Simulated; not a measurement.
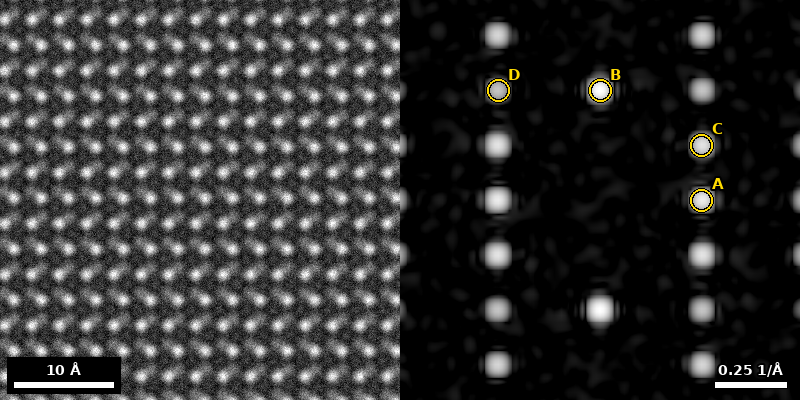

HRTEM-like image of a crystal. Simulated in the weak-phase-object approximation with neutral-atom potentials: 80 kV, Cs = −15 µm, defocus +95 Å (negative is underfocus), defocus spread 12 Å, aperture 0.83 1/Å. Shot noise was added.

The right panel is the modulus of the image's Fourier transform on a logarithmic scale.

Which lattice spacings do the marked spots stand for, and what angle do A and B enclose?

Answer. A: 2.8 Å, B: 2.6 Å, C: 2.4 Å, D: 1.9 Å; A and B enclose about 90°.

The crystal is ZnO (P6_3mc, No. 186) along [100]; the spots are (0 -1 0), (0 0 -2), (0 -1 -1) and (0 1 -2). Atomic positions: the end point of a relaxation at fixed volume with DFT PBEsol, scalar-relativistic, plane waves, PAW.

The PBEsol fixed-volume relaxation behind this (4 atoms in its input) took 7.2 s on 4 threads (processor not recorded). The program was a development build.
